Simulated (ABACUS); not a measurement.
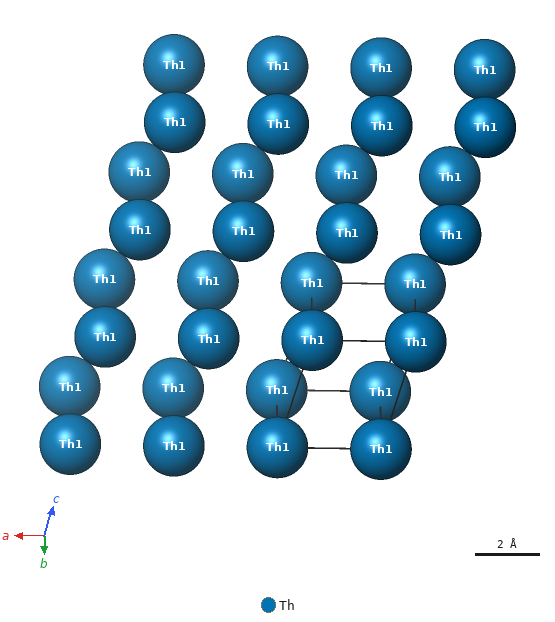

*The starting structure (spheres-only view of the cell of the calculation, repeated 3 × 1 × 3, seen at an oblique angle; atoms are numbered from 1 in the order of the input).*

**Run report: Th, geometry relaxation (part 1 of 3)**

Th (P-1, 1 atom in the cell), computed with Kohn-Sham DFT of a periodic cell, PBE with D3, DFT+U, unnamed-code NC PBE, unnamed-code NC actinides, no spin polarisation (ABACUS 3.10.1).

The structure derives from an entry of the Crystallography Open Database. It belongs to a series of runs on one base structure; here: cell strained at random at fixed volume.

**Input**
```python
"""Relaxation by an ASE optimiser with ABACUS as a small file-based calculator."""
import re
import subprocess
import spglib
from ase import Atoms
import numpy as np
from ase.calculators.calculator import Calculator, all_changes
from ase.filters import FrechetCellFilter
from ase.io import read
from ase.optimize import LBFGS
from ase.stress import full_3x3_to_voigt_6_stress
from ase.units import Bohr, GPa

atoms = read("Th.cif")
cell, frac, numbers = spglib.standardize_cell((atoms.cell[:], atoms.get_scaled_positions(), atoms.numbers), to_primitive=True, symprec=1e-4)
atoms = Atoms(numbers=numbers, cell=cell, scaled_positions=frac, pbc=True)  # the primitive cell
atoms = atoms[(-atoms.numbers).argsort(kind="stable")]  # ABACUS lists atoms element by element
pseudo = {'Th': 'Th.upf'}
orbital = {'Th': 'Th_confined-atom_8au_3s2p3d2f.orb'}
magmoms = None
kmesh = [5, 5, 5]
params = {
    'suffix': 'Th',
    'calculation': 'scf',
    'basis_type': 'lcao',
    'pseudo_dir': './',
    'orbital_dir': './',
    'symmetry': -1,
    'dft_functional': 'pbe',
    'ecutwfc': 100,
    'pseudo_rcut': 7,
    'nspin': 1,
    'nbands': 15,
    'ks_solver': 'genelpa',
    'smearing_method': 'mp',
    'smearing_sigma': 0.00367493,
    'scf_thr': 1e-06,
    'scf_nmax': 120,
    'mixing_type': 'broyden',
    'mixing_beta': 0.2,
    'cal_force': 1,
    'cal_stress': 1,
    'vdw_method': 'd3_0',
    'dft_plus_u': 1,
    'orbital_corr': '3',
    'hubbard_u': '5',
    'mixing_restart': 0.0005,
    'mixing_dmr': 1,
    'out_mul': 1,
    'out_chg': 1,
}


def write_input(atoms):
    symbols = atoms.get_chemical_symbols()
    elements = list(dict.fromkeys(symbols))
    lines = ["ATOMIC_SPECIES"] + [f"{e} {atoms.get_masses()[symbols.index(e)]:.4f} {pseudo[e]}" for e in elements]
    if orbital:
        lines += ["", "NUMERICAL_ORBITAL"] + [orbital[e] for e in elements]
    lines += ["", "LATTICE_CONSTANT", f"{1 / Bohr:.10f}", "", "LATTICE_VECTORS"]
    lines += [" ".join(f"{x:.10f}" for x in v) for v in atoms.cell]
    lines += ["", "ATOMIC_POSITIONS", "Direct"]
    for e in elements:
        lines += ["", e, "0.0", str(symbols.count(e))]
        for i, p in enumerate(atoms.get_scaled_positions(wrap=False)):
            if symbols[i] == e:
                mag = "" if magmoms is None else " mag " + " ".join(str(x) for x in (magmoms[i] if isinstance(magmoms[i], list) else [magmoms[i]]))
                lines.append(" ".join(f"{x:.10f}" for x in p) + " 1 1 1" + mag)
    open("STRU", "w").write("\n".join(lines) + "\n")
    open("KPT", "w").write("K_POINTS\n0\nGamma\n%d %d %d 0 0 0\n" % tuple(kmesh))
    open("INPUT", "w").write("INPUT_PARAMETERS\n" + "".join(f"{k:<20s}{v}\n" for k, v in params.items()))


class Abacus(Calculator):
    implemented_properties = ["energy", "free_energy", "forces", "stress"]

    def calculate(self, atoms=None, properties=("energy",), system_changes=all_changes):
        super().calculate(atoms, properties, system_changes)
        write_input(self.atoms)
        subprocess.run(['mpirun', '-np', '4', 'abacus'], check=True)
        log = open("OUT.Th/running_scf.log").read()
        if "charge density convergence is achieved" not in log:
            raise RuntimeError("SCF not converged")
        rows = lambda title, n: np.array([l.split()[-3:] for l in log.split(title)[-1].split("\n")[2:2 + n]], float)
        energy = float(re.findall(r"FINAL_ETOT_IS (\S+)", log)[-1])
        stress = -rows("TOTAL-STRESS", 3) / 10 * GPa  # ABACUS prints kbar, compression positive
        self.results = dict(energy=energy, free_energy=energy, forces=rows("TOTAL-FORCE", len(self.atoms)), stress=full_3x3_to_voigt_6_stress(stress))


atoms.calc = Abacus()
opt = LBFGS(FrechetCellFilter(atoms), logfile="opt.log", trajectory="relax.traj")
print("optimiser converged:", opt.run(fmax=0.02, steps=60))
```

**File Th.cif**
```
data_Th
_cell_length_a 3.45258856
_cell_length_b 3.56875091
_cell_length_c 3.58368181
_cell_angle_alpha 110.14456394
_cell_angle_beta 108.88382850
_cell_angle_gamma 107.58420974
_space_group_name_H-M_alt 'P-1'
_space_group_name_Hall '-P 1'
_space_group_IT_number 2
loop_
_space_group_symop_operation_xyz
'x,y,z'
'-x,-y,-z'
loop_
_atom_site_label
_atom_site_type_symbol
_atom_site_symmetry_multiplicity
_atom_site_Wyckoff_symbol
_atom_site_fract_x
_atom_site_fract_y
_atom_site_fract_z
_atom_site_occupancy
Th1 Th 1 a 0.0000000000 0.0000000000 0.0000000000 1
```

**File INPUT**
```
INPUT_PARAMETERS
suffix              Th
calculation         scf
basis_type          lcao
pseudo_dir          ./
orbital_dir         ./
symmetry            -1
dft_functional      pbe
ecutwfc             100
pseudo_rcut         7
nspin               1
nbands              15
ks_solver           genelpa
smearing_method     mp
smearing_sigma      0.00367493
scf_thr             1e-06
scf_nmax            120
mixing_type         broyden
mixing_beta         0.2
cal_force           1
cal_stress          1
vdw_method          d3_0
dft_plus_u          1
orbital_corr        3
hubbard_u           5
mixing_restart      0.0005
mixing_dmr          1
out_mul             1
out_chg             1
```

**File STRU**
```
ATOMIC_SPECIES
Th 232.0377 Th.upf

NUMERICAL_ORBITAL
Th_confined-atom_8au_3s2p3d2f.orb

LATTICE_CONSTANT
1.8897261258

LATTICE_VECTORS
3.4912713656 -0.0348172016 -0.0132790223
-1.1284881652 3.3313990898 -0.0158168424
-1.1682310097 -1.6291278140 2.8928141119

ATOMIC_POSITIONS
Direct

Th
0.0
1
0.0000000000 0.0000000000 0.0000000000 1 1 1
```

**File KPT**
```
K_POINTS
0
Gamma
5 5 5 0 0 0
```

Hardware: 4 threads of Intel Xeon (Granite Rapids), 12 GiB of memory available, shared host.

Command:
```bash
OMP_NUM_THREADS=1 python run_abacus.py > log
```

**Log**
```
ABACUS v3.10.1

               Atomic-orbital Based Ab-initio Computation at UStc

 ------------------------------------------------------------------------------------

 READING GENERAL INFORMATION
                           global_out_dir = OUT.Th/
                           global_in_card = INPUT
                               pseudo_dir = ./
                              orbital_dir = ./
                                    DSIZE = 4
                                    GSIZE = 1

 READING UNITCELL INFORMATION
                                    ntype = 1
                  lattice constant (Bohr) = 1.88973
              lattice constant (Angstrom) = 1

 READING ATOM TYPE 1
                               atom label = Th
                      L=0, number of zeta = 3
                      L=1, number of zeta = 2
                      L=2, number of zeta = 3
                      L=3, number of zeta = 2
             number of atom for this type = 1

                        TOTAL ATOM NUMBER = 1
DIRECT COORDINATES
    atom                   x                   y                   z     mag                  vx                  vy                  vz
taud_Th1            0.0000000000        0.0000000000        0.0000000000  0.0000        0.0000000000        0.0000000000        0.0000000000

                          Volume (Bohr^3) = 225.161
                             Volume (A^3) = 33.3654

 Lattice vectors: (Cartesian coordinate: in unit of a_0)
             +3.49127          -0.0348172           -0.013279
             -1.12849             +3.3314          -0.0158168
             -1.16823            -1.62913            +2.89281
 Reciprocal vectors: (Cartesian coordinate: in unit of 2 pi/a_0)
            +0.288063          +0.0983948           +0.171743
          +0.00366706           +0.302232           +0.171687
          +0.00134236         +0.00210416           +0.347411
 The esolver type has been set to : ksdft_lcao

                PAO radial cut off (Bohr) = 7

 Read in pseudopotential file is Th.upf
                     pseudopotential type = NC
          exchange-correlation functional = PBE
                 nonlocal core correction = 1
                        valence electrons = 22
                                     lmax = 3
                           number of zeta = 6
                     number of projectors = 8
                           L of projector = 0
                           L of projector = 0
                           L of projector = 1
                           L of projector = 1
                           L of projector = 2
                           L of projector = 2
                           L of projector = 3
                           L of projector = 3
     initial pseudo atomic orbital number = 22

 SETUP THE ELECTRONS NUMBER
            electron number of element Th = 22
      total electron number of element Th = 22
            AUTOSET number of electrons:  = 22
                           occupied bands = 11
                                   NLOCAL = 38
                                   NBANDS = 15
                                   NBANDS = 15
                                   NLOCAL = 38

%%%%%%%%%%%%%%%%%%%%%%%%%%%%%%%%%%%%%%%%%%%%%%%%%%%%%%%%%%%%%%%%%%%%%%%%%%%%%%%%%%%%%%%%%%%%%%%%%%%%%%%%%%
 Warning: the number of valence electrons in pseudopotential > 4 for Th: [Rn] 6d2 7s2
 Pseudopotentials with additional electrons can yield (more) accurate outcomes, but may be less efficient.
 If you're confident that your chosen pseudopotential is appropriate, you can safely ignore this warning.
%%%%%%%%%%%%%%%%%%%%%%%%%%%%%%%%%%%%%%%%%%%%%%%%%%%%%%%%%%%%%%%%%%%%%%%%%%%%%%%%%%%%%%%%%%%%%%%%%%%%%%%%%%

 SETUP THE PLANE WAVE BASIS
 energy cutoff for charge/potential (unit:Ry) = 400
            fft grid for charge/potential = [ 45, 45, 45 ]
                        fft grid division = [ 3, 3, 3 ]
        big fft grid for charge/potential = [ 15, 15, 15 ]
                                     nbxx = 900
                                     nrxx = 24300

 SETUP PLANE WAVES FOR CHARGE/POTENTIAL
                    number of plane waves = 30475
                         number of sticks = 1317

 PARALLEL PW FOR CHARGE/POTENTIAL
     PROC   COLUMNS(POT)             PW
        1            329           7619
        2            330           7619
        3            329           7619
        4            329           7618
 --------------- sum -------------------
        4           1317          30475
                            number of |g| = 6800
                                  max |g| = 36.1805
                                  min |g| = 0.122158

----------- Double Check Mixing Parameters Begin ------------
mixing_type: broyden
mixing_beta: 0.2
mixing_gg0: 1
mixing_gg0_min: 0.1
mixing_ndim: 8
----------- Double Check Mixing Parameters End ------------

 SETUP K-POINTS
                                    nspin = 1
                   Input type of k points = Monkhorst-Pack(Gamma)
                                   nkstot = 125
K-POINTS DIRECT COORDINATES
 KPOINTS    DIRECT_X    DIRECT_Y    DIRECT_Z  WEIGHT
       1  0.00000000  0.00000000  0.00000000  0.0080
       2  0.20000000  0.00000000  0.00000000  0.0080
       3  0.40000000  0.00000000  0.00000000  0.0080
       4  0.60000000  0.00000000  0.00000000  0.0080
       5  0.80000000  0.00000000  0.00000000  0.0080
       6  0.00000000  0.20000000  0.00000000  0.0080
       7  0.20000000  0.20000000  0.00000000  0.0080
       8  0.40000000  0.20000000  0.00000000  0.0080
       9  0.60000000  0.20000000  0.00000000  0.0080
      10  0.80000000  0.20000000  0.00000000  0.0080
      11  0.00000000  0.40000000  0.00000000  0.0080
      12  0.20000000  0.40000000  0.00000000  0.0080
      13  0.40000000  0.40000000  0.00000000  0.0080
      14  0.60000000  0.40000000  0.00000000  0.0080
      15  0.80000000  0.40000000  0.00000000  0.0080
      16  0.00000000  0.60000000  0.00000000  0.0080
      17  0.20000000  0.60000000  0.00000000  0.0080
      18  0.40000000  0.60000000  0.00000000  0.0080
      19  0.60000000  0.60000000  0.00000000  0.0080
      20  0.80000000  0.60000000  0.00000000  0.0080
      21  0.00000000  0.80000000  0.00000000  0.0080
      22  0.20000000  0.80000000  0.00000000  0.0080
      23  0.40000000  0.80000000  0.00000000  0.0080
      24  0.60000000  0.80000000  0.00000000  0.0080
      25  0.80000000  0.80000000  0.00000000  0.0080
      26  0.00000000  0.00000000  0.20000000  0.0080
      27  0.20000000  0.00000000  0.20000000  0.0080
      28  0.40000000  0.00000000  0.20000000  0.0080
      29  0.60000000  0.00000000  0.20000000  0.0080
      30  0.80000000  0.00000000  0.20000000  0.0080
[... 95 further k points ...]

           k-point number in this process = 125
       minimum distributed K point number = 125

[... K-POINTS CARTESIAN COORDINATES: 125 rows ...]

[... K-POINTS DIRECT COORDINATES: 125 rows ...]

 SETUP PLANE WAVES FOR WAVE FUNCTIONS
     energy cutoff for wavefunc (unit:Ry) = 100
              fft grid for wave functions = [ 45, 45, 45 ]
                    number of plane waves = 6989
                         number of sticks = 487

 PARALLEL PW FOR WAVE FUNCTIONS
     PROC   COLUMNS(POT)             PW
        1            122           1748
        2            122           1748
        3            121           1746
        4            122           1747
 --------------- sum -------------------
        4            487           6989

 SET NONLOCAL PSEUDOPOTENTIAL PROJECTORS
 max number of nonlocal projetors among all species is 8

 -------------------------------------------
 SELF-CONSISTENT
 -------------------------------------------

DFT-D3 Dispersion correction parameters autoset
----------------------------------
 Parameters  Original   Autoset
----------------------------------
         s6    default     1.0000
         s8    default     0.7220
         a1    default     1.2170
         a2    default     1.0000
----------------------------------
XC functional: pbe

 SETUP SEARCHING RADIUS FOR PROGRAM TO SEARCH ADJACENT ATOMS
                  longest orb rcut (Bohr) = 8
   longest nonlocal projector rcut (Bohr) = 2.18
                     search radius (Bohr) = 20.4
              searching radius is (Bohr)) = 20.4
         searching radius unit is (Bohr)) = 1.89
                         PeriodicBoundary = 1
                        Radius(unit:lat0) = 10.8
                                   glayer = [ 5, 5, 5 ]
                             glayer_minus = [ 4, 4, 4 ]

Find the coordinate range of the input atom(unit:lat0).
                                  min_tau = [ -23.2, -20, -11.7 ]
                                  max_tau = [ 23.2, 20, 11.7 ]
                                BoxNumber = [ 9, 9, 9 ]

 SETUP EXTENDED REAL SPACE GRID FOR GRID INTEGRATION
                          real space grid = [ 45, 45, 45 ]
                 big cell numbers in grid = [ 15, 15, 15 ]
             meshcell numbers in big cell = [ 3, 3, 3 ]
                        extended fft grid = [ 23, 23, 23 ]
                dimension of extened grid = [ 62, 62, 62 ]
                            UnitCellTotal = 125
              Atom number in sub-FFT-grid = 1
    Local orbitals number in sub-FFT-grid = 38
                                ParaV.nnr = 23465
                                 init_chg = atomic

 LCAO ALGORITHM --------------- ION=   1  ELEC=   1--------------------------------
//=========================L(S)DA+U===========================//
atom_type=0  L=3  chi=0    U=5eV
Local occupation matrices
atoms  0
L  3
zeta  0
eigenvalues  0
  0.00000000  0.00000000  0.00000000  0.00000000  0.00000000  0.00000000  0.00000000  0.00000000
//=======================================================//

 Density error is 0.028868453104
----------------------------------------------------------
     Energy           Rydberg                 eV
----------------------------------------------------------
 E_KohnSham     -346.9630322077      -4720.6742333820
 E_Harris       -349.6070075843      -4756.6473638751
 E_Fermi        1.3550321109         18.4361576815
----------------------------------------------------------

 LCAO ALGORITHM --------------- ION=   1  ELEC=   2--------------------------------
//=========================L(S)DA+U===========================//
atom_type=0  L=3  chi=0    U=5.000000eV
Local occupation matrices
atoms  0
L  3
zeta  0
eigenvalues  0
  0.01752390  0.00869286  0.00402443  0.01714804  0.00869803  0.00867412  0.01719933  0.08196071
//=======================================================//

 Density error is 0.025345530949
----------------------------------------------------------
     Energy           Rydberg                 eV
----------------------------------------------------------
 E_KohnSham     -346.9211684883      -4720.1046482591
 E_Harris       -349.3060153780      -4752.5521548167
 E_Fermi        1.3607377941         18.5137874840
----------------------------------------------------------

 LCAO ALGORITHM --------------- ION=   1  ELEC=   3--------------------------------
//=========================L(S)DA+U===========================//
atom_type=0  L=3  chi=0    U=5.000000eV
Local occupation matrices
atoms  0
L  3
zeta  0
eigenvalues  0
  0.00845693  0.00415124  0.00200931  0.00850332  0.00414827  0.00416194  0.00852274  0.03995375
//=======================================================//

 Density error is 0.003510133431
----------------------------------------------------------
     Energy           Rydberg                 eV
----------------------------------------------------------
 E_KohnSham     -346.9275949796      -4720.1920851594
 E_Harris       -346.6247573417      -4716.0717677142
 E_Fermi        1.3442760522         18.2898139946
----------------------------------------------------------

 LCAO ALGORITHM --------------- ION=   1  ELEC=   4--------------------------------
//=========================L(S)DA+U===========================//
atom_type=0  L=3  chi=0    U=5.000000eV
Local occupation matrices
atoms  0
L  3
zeta  0
eigenvalues  0
  0.01111172  0.00530803  0.00267595  0.01107207  0.00530593  0.00531168  0.01105087  0.05183625
//=======================================================//

 Density error is 0.002366839455
----------------------------------------------------------
     Energy           Rydberg                 eV
```
